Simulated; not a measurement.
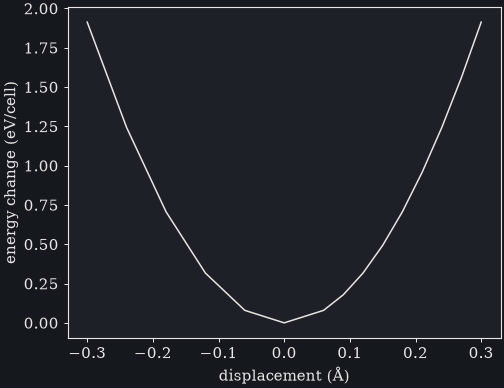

Plotted: energy change against displacement for C, space group Fd-3m (No. 227).

Starting cell:
```
CELL_PARAMETERS angstrom
3.56680 0.00000 0.00000
0.00000 -3.56680 0.00000
0.00000 0.00000 -3.56680
ATOMIC_POSITIONS crystal
C 0.50000 0.00000 0.00000
C 0.00000 0.50000 0.00000
C 0.00000 0.00000 0.50000
C 0.50000 0.50000 0.50000
C 0.75000 0.75000 0.75000
C 0.25000 0.25000 0.75000
C 0.25000 0.75000 0.25000
C 0.75000 0.25000 0.25000
```

Method: one atom of a crystal moved along a line, all else fixed, by plane-wave density functional theory with PAW datasets, free energies less that of the undisturbed cell, pressure positive in compression; scalar-relativistic. Level: PBE, no spin polarisation.

wave cutoff 420 eV; k mesh 6×6×6; occupations Gaussian; smearing width 0.05 eV; k shift (0, 0, 0) (mesh steps); start as given; moved atom 1; direction (0, 0, 1) (Cartesian unit vector).

The points at displacement −0.24, −0.12, 0.06, 0.18 and 0.3 follow from computed ones by symmetry.

From this curve and the settings, what does the calculation give for the force along the direction (sum over moved atoms), pressure and gap on the k mesh at the same points?

The force along the direction (sum over moved atoms) falls from 12.2 eV/Å at displacement −0.30 Å to −12.2 eV/Å at 0.30 Å, and changes sign near 0.00 Å. The pressure goes from 10.739 GPa at displacement −0.30 Å to 10.739 GPa at 0.30 Å, not monotonically, with a low of 1.755 GPa at 0.00 Å. The gap on the k mesh stays open and runs from 1.894 eV at displacement −0.30 Å to 1.894 eV at 0.30 Å, with its largest value, 4.160 eV, at 0.00 Å.

```tsv
displacement (Å)	force along the direction (sum over moved atoms) (eV/Å)	pressure (GPa)	gap on the k mesh (eV)
-0.30	12.2	10.739	1.894
-0.24	10.1	7.611	2.441
-0.18	7.7	5.095	3.039
-0.12	5.2	3.254	3.612
-0.06	2.6	2.132	3.908
0.00	0.0	1.755	4.160
0.06	-2.6	2.132	3.908
0.09	-4.0	2.601	3.767
0.12	-5.2	3.254	3.612
0.15	-6.5	4.087	3.347
0.18	-7.7	5.095	3.039
0.21	-8.9	6.272	2.736
0.24	-10.1	7.611	2.441
0.27	-11.2	9.103	2.159
0.30	-12.2	10.739	1.894
```

Keep in mind: reference crystal is not relaxed.

Time and hardware: 10 of the runs behind this (PBE single point; inputs of 8 atoms) took 0.6 to 1.6 s of wall time each (median 1.2 s), on 2 threads of Intel Xeon 6975P-C (Granite Rapids). Launch command: `dft run input.yaml --threads 2 --pin off --max-ram 5120MiB --backend cpu --events-out ev --progress --plain --runs-dir out`. The hosts were shared, so the times are rough. The program was a development build.
